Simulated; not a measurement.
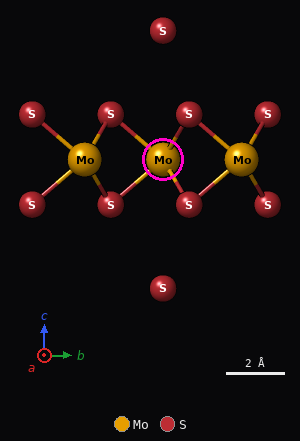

Perfect MoS₂. A ball-and-stick model of the atoms within 5.1 Å of one point, in a slice 5.0 Å thick across the line of sight, seen along the a axis.

Method: DFT PBE+D3(BJ), scalar-relativistic, plane waves, PAW. (plane-wave cutoff 420 eV; k-point mesh 3 × 3 × 2; occupations gaussian; smearing width 0.01 eV; mesh shifted by (0, 0, 0.5); collinear spin) The cell is small and the k-mesh coarse, so the numbers are rough. A uniform background neutralises the charged cell. The axes drawn are those of the host's conventional cell.

A molybdenum atom is replaced by rhenium at the ringed place, in charge state −1. The supercell has 24 sites, and the atoms are relaxed at the host's cell.

### Predict the relaxed surroundings of the defect.

In the host the Mo atom has 6 S at 2.40 Å; the Re atom ends with 6 S at 2.39 Å.

The relaxed defect, seen from the same direction:

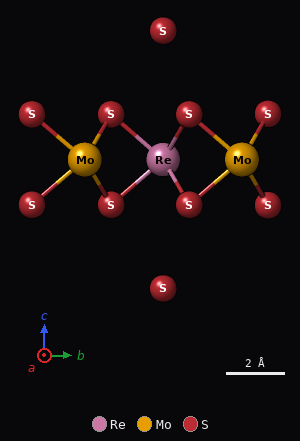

Wall time of the runs with 24 atoms in the input, where recorded: PBE+D3(BJ) single point, 2.7 s; PBE+D3(BJ) relaxation, 54 s. They ran on 4 threads of AMD EPYC 7B13 (Zen 3). Each time covers all that its run computed. The machines were shared, so the times are rough. The program was a development build.
